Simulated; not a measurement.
Here is a crystal structure:

Space group P2_1/m (No. 11). a = 5.414 Å, b = 3.505 Å, c = 5.950 Å, α = 90.00°, β = 92.26°, γ = 90.00°
```json
{"atom": "Ni", "site": "2e", "symmetry": "m", "x": "0.9974", "y": "0.2500", "z": "0.7953"}
{"atom": "Ni", "site": "2e", "symmetry": "m", "x": "0.5067", "y": "0.7500", "z": "0.2629"}
{"atom": "Ge", "site": "2e", "symmetry": "m", "x": "0.8128", "y": "0.2500", "z": "0.4179"}
{"atom": "Ge", "site": "2e", "symmetry": "m", "x": "0.6734", "y": "0.7500", "z": "0.9110"}
```

### Say what kind of structure these coordinates give.

Its composition is NiGe. Space group P2_1/m (No. 11), lattice primitive monoclinic. One cell contains 4 Ni, 4 Ge, 8 atoms in all. The coordination shell of Ni holds six Ge at 2.24 to 2.62 Å. Each Ge has six Ni at 2.24 to 2.62 Å. Some metal-metal contacts may not be counted. The bonds build a three-dimensional framework.

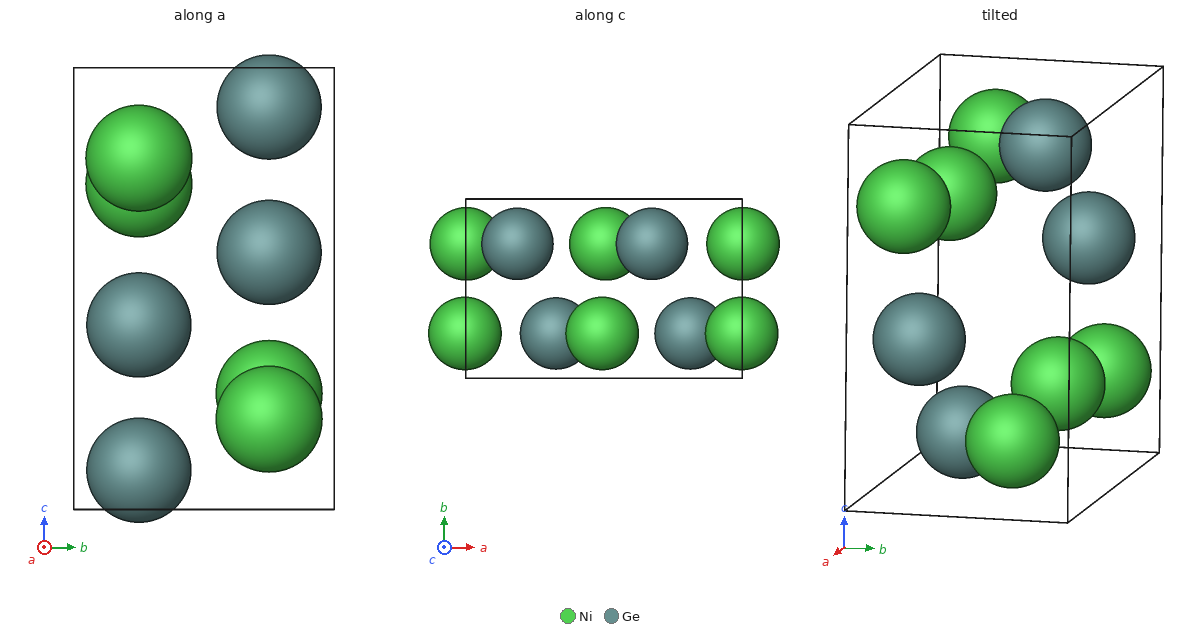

We look at a spheres-only model of the crystal along the a axis, along the c axis and slightly off an axis. The outline marks the conventional unit cell.

The model was built from a structure as deposited in the Crystallography Open Database. The cell was then strained or its atoms displaced on purpose. It went into a calculation with the program.

At this level of theory the cell isn't at rest (forces up to 2.5 eV/Å), so its distances can differ from those at equilibrium, the more so the softer the solid.

Timing: the PBE single point behind this (8 atoms in its input) took 79 s (wall time) on one thread of Arm Neoverse V1, with a peak memory of 1.1 GiB. Command: `dft run input.yaml --threads 1 --pin off --max-ram 2560MiB --backend cpu --events-out ev --progress --plain --runs-dir out`. The host was shared, so the time is rough. The program was a development build.
